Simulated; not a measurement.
## Two runs on Co

System: Co (2 atoms in the cell).
Method of the first run: DFT, PBE, plane waves, PAW, Ueff = 8 eV on Co d, spin-polarised.

The structure derives from an entry of the Crystallography Open Database. Text and figures count atoms from 1; the logs count them from 0 in places.

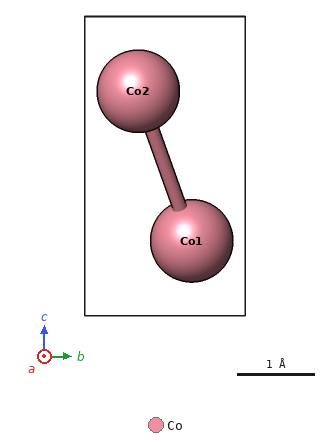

The starting structure (ball-and-stick view of the cell of the calculation, along the a axis; atoms are numbered from 1 in the order of the input).

## Input file, the first run
```yaml
crystal:
  lattice:
    - [2.4163163337, 0.0, 0.0]
    - [-1.2081581668, 2.0925913285, 0.0]
    - [0.0, 0.0, 3.9050564791]
  atoms:
    - { symbol: Co, position: [0.3333333333, 0.6666666667, 0.25], spin: 1.84 }
    - { symbol: Co, position: [0.6666666667, 0.3333333333, 0.75], spin: 1.84 }
basis:
  ecutwfc: 420
  ecutrho_ratio: 12
kpoints:
  mp_grid: { grid: [18, 18, 10] }
hamiltonian:
  xc: pbe
  hubbard: { sites: [{ species: Co, l: d, u_eff: 8.0 }], double_counting: fll }
scf:
  occupations: { method: gaussian, width: 0.1 }
output:
  forces: true
  eigenvalues: true
  stress: true
magnetization:
  spin_polarized: true
relax:
  adjacent_minimum: "off"
  f_tol: 0.01
  max_steps: 30
  cell: { stress_tol: 0.1, fix: [volume] }
```

Launched with:
```bash
dft run input.yaml --threads 1 --pin off --max-ram 2560MiB --backend cpu --events-out ev --progress --plain --runs-dir out
```

Hardware: 1 thread of Arm Neoverse V2, 24 GiB of memory available, shared host.

## Output, shortened to warnings, some set-up lines, iterations and results (the first run)
```
Basis set: ecut = 420 eV, 379 PW (Γ), exchange–correlation on 60×60×96 points (8 copies of the dense FFT grid, shifted against one another)
Symmetry: 24 space group operations
k-points: 222 of 3240
Initial density: superposition of atomic densities (chi_scale 0.1, normalization cell)
[...]
SCF iter   1: F=—  HF=-10240.642152 eV  |F-HF|=—  |Δ(HF+E_count)|=         —  Δρ=7.02e-2 (↑5.46e-2 ↓7.02e-2)  dr2=3.39e-2  dr2_m=7.01e-1  M=3.664 μB ∫|m|=3.912 μB  β_m=1.00  …
SCF iter   2: F=—  HF=-10241.020877 eV  |F-HF|=—  |Δ(HF+E_count)|=   3.79e-1  Δρ=1.04e-2 (↑7.83e-3 ↓1.04e-2)  dr2=7.49e-3  dr2_m=1.24e-2  M=3.576 μB ∫|m|=4.018 μB  β_m=1.00  …
SCF iter   3: F=—  HF=-10241.214638 eV  |F-HF|=—  |Δ(HF+E_count)|=   1.94e-1  Δρ=3.49e-3 (↑3.49e-3 ↓2.88e-3)  dr2=3.46e-3  dr2_m=6.07e-4  M=3.548 μB ∫|m|=4.047 μB  β_m=0.30  …
SCF iter   4: F=—  HF=-10241.329883 eV  |F-HF|=—  |Δ(HF+E_count)|=   1.15e-1  Δρ=1.92e-3 (↑1.92e-3 ↓1.66e-3)  dr2=3.06e-4  dr2_m=4.43e-4  M=3.541 μB ∫|m|=4.051 μB  β_m=0.30  …
SCF iter   5: F=—  HF=-10241.390528 eV  |F-HF|=—  |Δ(HF+E_count)|=   6.06e-2  Δρ=3.46e-3 (↑3.46e-3 ↓3.21e-3)  dr2=4.01e-3  dr2_m=3.95e-4  M=3.529 μB ∫|m|=4.047 μB  β_m=0.30  …
[... 62 lines ...]
SCF iter   2: F=—  HF=-10243.907494 eV  |F-HF|=—  |Δ(HF+E_count)|=   4.26e-7  Δρ=1.14e-5 (↑1.14e-5 ↓8.94e-6)  dr2=8.09e-10  dr2_m=4.57e-10  M=3.736 μB ∫|m|=3.828 μB  β_m=0.44 …
SCF iter   3: F=—  HF=-10243.907494 eV  |F-HF|=—  |Δ(HF+E_count)|=   3.48e-7  Δρ=4.50e-6 (↑4.50e-6 ↓3.56e-6)  dr2=4.22e-10  dr2_m=7.80e-11  M=3.736 μB ∫|m|=3.828 μB  β_m=0.44 …
SCF iter   4: F=-10243.907494 eV  HF=-10243.907494 eV  |F-HF|=1.15e-10  |Δ(HF+E_count)|=   6.06e-8  Δρ=2.12e-7 (↑2.12e-7 ↓1.90e-7)  dr2=1.16e-12  dr2_m=1.83e-12  M=3.736 μB …
SCF 7 converged in 4 iterations: F = -10243.907494 eV  dr2 = 1.16e-12
relax step   7: F+E_penalty+E_count = -10243.90749410 eV  Δ(F+E_penalty+E_count) = -1.798e-8 eV  max|allowed force component| = 2.891e-17 eV/Å  Δτ_max = 0.0000 Å  P = +88.012 …
basis re-selected at this cell: Δ(F+E_penalty+E_count) = -1.798e-8 eV, ΔP = +0.000 GPa vs the last step (what re-selecting the basis moved, of the pressure what is left beyond the Pulay correction that the steps carried, after the strain that the cell walked since its last selection, with what the …
SCF converged after 4 iterations
Magnetization: 3.7364 μB (18.8682 up, 15.1318 down)
Absolute magnetization: 3.8262 μB (∫|ρ↑−ρ↓|, with the PAW one-centre terms)
Spin contamination: 0.1084 ħ² per cell (⟨S²⟩ above its minimum at these occupations)
Per-site moments (μB) at R_I (Å): [(1.8279855058966952, 0.9697124287407246), (1.8279855058966947, 0.9697124287407246)]
Free energy (F): -10243.907494 eV
Harris-Foulkes:  -10243.907494 eV  (|F-HF|=1.15e-10)
Internal energy: -10243.903950 eV  (E = F + TS)
E sigma→0 (E₀):  -10243.905722 eV
Entropy (-TS):   -0.003544 eV (-1.772 meV/atom)
Fermi energy:    21.240625 eV
--- Per-component energies (eV) ---
  E_band       = -434.485716
  E_kinetic    = 915.679994
  E_local      = -5457.652897  (includes V_loc(G=0)·N_el)
  E_nonlocal   = 937.991755
  E_hartree    = 2322.352892
  E_xc         = -318.271494
  E_vxc        = -410.756581  (∫ρ·V_xc dr)
  E_hubbard    = 3.708451  (on-site DFT+U / exact-exchange correction)
  E_vhub       = -55.234111  (the Hubbard potential's part of the band-sum identity)
  E_paw        = -3049.315051  (= ΣΔE_a)
  E_vpaw       = -1009.219706  (= ΣTr[D̂ρ^β])
  E_aug_tail   = -0.000002  (compensation charges beyond the density's cutoff)
  E_ewald      = -5598.397598
  E_smearing   = -0.003544  (= −TS)
  E_closure    = 0.000000  (closes the sum)
  Σ components = -10243.907494   (vs F -10243.907494, Δ=0.00e0)
--- Forces (eV/Å), atoms counted from 1 ---
  atom   1  Co    -0.00000000    -0.00000000    -0.00000000
  atom   2  Co     0.00000000    -0.00000000     0.00000000
  max |Σ_I F_I| component: 4.05e-18 eV/Å
--- Stress (GPa, compression-positive) ---
       88.009820       0.000000       0.000000
       -0.000000      88.009820      -0.000000
        0.000000      -0.000000      88.015868
  P = ⅓ Tr σ = 88.0118 GPa (880.118 kbar)
Occupation matrices written to [file]
--- Relaxed structure (5 steps of the walk, 5 accepted, 2 SCFs on fresh bases) ---
[...]
```

For the second run the input was changed thus:
```diff
-  ecutrho_ratio: 12
-  hubbard: { sites: [{ species: Co, l: d, u_eff: 8.0 }], double_counting: fll }
+  populations: true
+  write_density: true
+  write_potential: true
+  elf: true
+  volumetric_format: npy
```

What does this change do to the results?

The total energies belong to different models, so their difference says nothing on which is more stable or more accurate. The net moment of the cell goes from 3.74 to 3.09 μB. The pressure goes from 88.01 to 25.69 GPa. On the same kind of shared host the second run took about 0.29 times as long.

## Output, shortened to warnings, some set-up lines, iterations and results (the second run)
```
Basis set: ecut = 420 eV, 379 PW (Γ), exchange–correlation on 36×36×54 points (8 copies of the dense FFT grid, shifted against one another)
Symmetry: 24 space group operations
k-points: 222 of 3240
Initial density: superposition of atomic densities (chi_scale 0.1, normalization cell)
[...]
SCF iter   1: F=—  HF=-10251.339084 eV  |F-HF|=—  |Δ(HF+E_count)|=         —  Δρ=1.04e-1 (↑5.80e-2 ↓1.04e-1)  dr2=2.94e0  dr2_m=1.14e-1  M=3.319 μB ∫|m|=3.447 μB  β_m=0.30  …
SCF iter   2: F=—  HF=-10250.457447 eV  |F-HF|=—  |Δ(HF+E_count)|=   8.82e-1  Δρ=3.95e-2 (↑1.31e-2 ↓3.95e-2)  dr2=2.18e-1  dr2_m=9.00e-2  M=3.306 μB ∫|m|=3.478 μB  β_m=0.35  …
SCF iter   3: F=—  HF=-10251.197128 eV  |F-HF|=—  |Δ(HF+E_count)|=         —  Δρ=1.83e-2 (↑1.83e-2 ↓8.08e-3)  dr2=2.16e-2  dr2_m=1.91e-2  M=3.220 μB ∫|m|=3.426 μB  β_m=0.35  …
SCF iter   4: F=—  HF=-10251.648227 eV  |F-HF|=—  |Δ(HF+E_count)|=   4.51e-1  Δρ=1.08e-2 (↑1.08e-2 ↓5.67e-3)  dr2=1.10e-2  dr2_m=6.92e-3  M=3.185 μB ∫|m|=3.412 μB  β_m=0.58  …
SCF iter   5: F=—  HF=-10252.105075 eV  |F-HF|=—  |Δ(HF+E_count)|=   4.57e-1  Δρ=7.48e-3 (↑5.26e-3 ↓7.48e-3)  dr2=1.82e-2  dr2_m=1.24e-3  M=3.120 μB ∫|m|=3.385 μB  β_m=0.79  …
[... 14 lines ...]
SCF iter   3: F=—  HF=-10252.166090 eV  |F-HF|=—  |Δ(HF+E_count)|=   4.47e-9  Δρ=1.90e-6 (↑5.79e-7 ↓1.90e-6)  dr2=1.14e-10  dr2_m=2.34e-10  M=3.093 μB ∫|m|=3.377 μB  β_m=0.65 …
SCF iter   4: F=—  HF=-10252.166090 eV  |F-HF|=—  |Δ(HF+E_count)|=  3.24e-10  Δρ=2.41e-7 (↑2.41e-7 ↓1.85e-7)  dr2=6.85e-12  dr2_m=4.23e-12  M=3.093 μB ∫|m|=3.377 μB  β_m=0.64 …
SCF iter   5: F=-10252.166090 eV  HF=-10252.166090 eV  |F-HF|=1.82e-12  |Δ(HF+E_count)|=  1.82e-12  Δρ=7.01e-8 (↑3.89e-8 ↓7.01e-8)  dr2=3.23e-13  dr2_m=3.09e-13  M=3.093 μB …
SCF 3 converged in 5 iterations: F = -10252.166090 eV  dr2 = 3.23e-13
relax step   3: F+E_penalty+E_count = -10252.16608981 eV  Δ(F+E_penalty+E_count) = +2.168e-6 eV  max|allowed force component| = 2.544e-17 eV/Å  Δτ_max = 0.0000 Å  P = +25.687 …
basis re-selected at this cell: Δ(F+E_penalty+E_count) = +2.168e-6 eV, ΔP = +0.001 GPa vs the last step (what re-selecting the basis moved, of the pressure what is left beyond the Pulay correction that the steps carried, after the strain that the cell walked since its last selection, with what the …
SCF converged after 5 iterations
Magnetization: 3.0935 μB (18.5467 up, 15.4533 down)
Absolute magnetization: 3.3785 μB (∫|ρ↑−ρ↓|, with the PAW one-centre terms)
Spin contamination: 0.0451 ħ² per cell (⟨S²⟩ above its minimum at these occupations)
Per-site moments (μB) at R_I (Å): [(1.6127388445200745, 0.9898083068066059), (1.6127388445200748, 0.9898083068066059)]
Free energy (F): -10252.166090 eV
Harris-Foulkes:  -10252.166090 eV  (|F-HF|=1.82e-12)
Internal energy: -10252.158132 eV  (E = F + TS)
E sigma→0 (E₀):  -10252.162111 eV
Entropy (-TS):   -0.007958 eV (-3.979 meV/atom)
Fermi energy:    20.896833 eV
--- Per-component energies (eV) ---
  E_band       = -416.999483
  E_kinetic    = 913.722823
  E_local      = -5393.587338  (includes V_loc(G=0)·N_el)
  E_nonlocal   = 908.159801
  E_hartree    = 2273.477029
  E_xc         = -320.265857
  E_vxc        = -413.455290  (∫ρ·V_xc dr)
  E_paw        = -3031.128428  (= ΣΔE_a)
  E_vpaw       = -978.793784  (= ΣTr[D̂ρ^β])
  E_aug_tail   = 0.000217  (compensation charges beyond the density's cutoff)
  E_ewald      = -5602.536377
  E_smearing   = -0.007958  (= −TS)
  E_closure    = -0.000000  (closes the sum)
  Σ components = -10252.166090   (vs F -10252.166090, Δ=0.00e0)
--- Forces (eV/Å), atoms counted from 1 ---
  atom   1  Co    -0.00000000     0.00000000     0.00000000
  atom   2  Co     0.00000000    -0.00000000    -0.00000000
  max |Σ_I F_I| component: 1.62e-17 eV/Å
--- Stress (GPa, compression-positive) ---
       25.724312       0.000000      -0.000000
        0.000000      25.724312      -0.000000
       -0.000000      -0.000000      25.611278
  P = ⅓ Tr σ = 25.6866 GPa (256.866 kbar)
--- Relaxed structure (2 steps of the walk, 2 accepted, 1 SCFs on fresh bases) ---
  F+E_penalty+E_count = -10252.16608981 eV   max|allowed force component| = 2.544e-17 eV/Å   (the final SCF, on the basis selected at the relaxed cell)
  cell:  # Å, volume = 19.7454 Å³
    - [2.416484836734135, -2.8869523001627073e-11, -3.117715737926304e-21]
[...]
```

## The two runs side by side

```csv
quantity,the first run,the second run
outcome,converged,converged
free energy per atom (eV),−5121.9537,−5126.0830
"energy per atom, smearing taken to zero (eV)",−5121.9529,−5126.0811
gap on the mesh (eV),0.00,0.00
net moment of the cell (μB),3.74,3.09
absolute moment of the cell (μB),3.83,3.38
pressure (GPa),88.01,25.69
largest force (eV/Å),0.000,0.000
irreducible k-points,222,222
SCF iterations,–,18
wall time (shared host),1.9 min,33 s
```

For the first run: The cell is under a pressure of 88 GPa at this level, so it is not at its volume of zero pressure. For the second run: The cell is under a pressure of 26 GPa at this level, so it is not at its volume of zero pressure.
